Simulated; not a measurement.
```yaml
crystal:
  lattice:
    - [2.44882, 0.00000, 0.00000]
    - [-1.22441, 2.12074, 0.00000]
    - [0.00000, 0.00000, 24.99835]
  atoms:
    - { symbol: Ni, position: [0.66667, 0.33333, 0.34002] }
    - { symbol: Ni, position: [0.33333, 0.66667, 0.42001] }
    - { symbol: Ni, position: [0.00019, 0.99981, 0.49963] }
    - { symbol: Ni, position: [0.66716, 0.33284, 0.58077] }
    - { symbol: H, position: [0.33374, 0.66626, 0.61553] }
```

Spin-polarised.

Computed with DFT PBEsol, scalar-relativistic, plane waves, PAW.

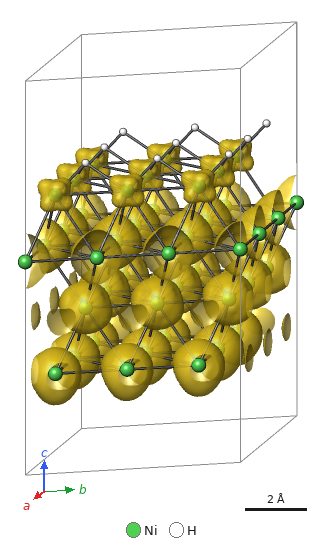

Ni$_{4}$H (slab). Isosurface of the magnetisation density (up minus down) at +0.02 e/Å³ (yellow), seen slightly off an axis. Sticks mark near contacts.

Core electrons are frozen (PAW), and the valence fields are smoothed inside the atomic spheres.

Describe the spin distribution.

Answer. The largest spin moments sit on Ni: +0.6 μB (×3) in one cell of 5 atoms, with smaller moments on other sites: Ni (up to +0.05 μB): parallel main moments (a ferromagnetic arrangement) in this solution. The cell of the calculation (5 atoms) carries 1.9 μB of net spin moment.

Timing: the PBEsol relaxation behind this (5 atoms in its input) took 3.8 min of wall time on 2 threads of Intel Xeon 6975P-C (Granite Rapids), with a peak memory of 0.73 GiB. Command: `dft run input.yaml --threads 2 --pin off --max-ram 5120MiB --backend cpu --events-out ev --progress --plain --runs-dir out`. The host was shared, and the program was a development build.
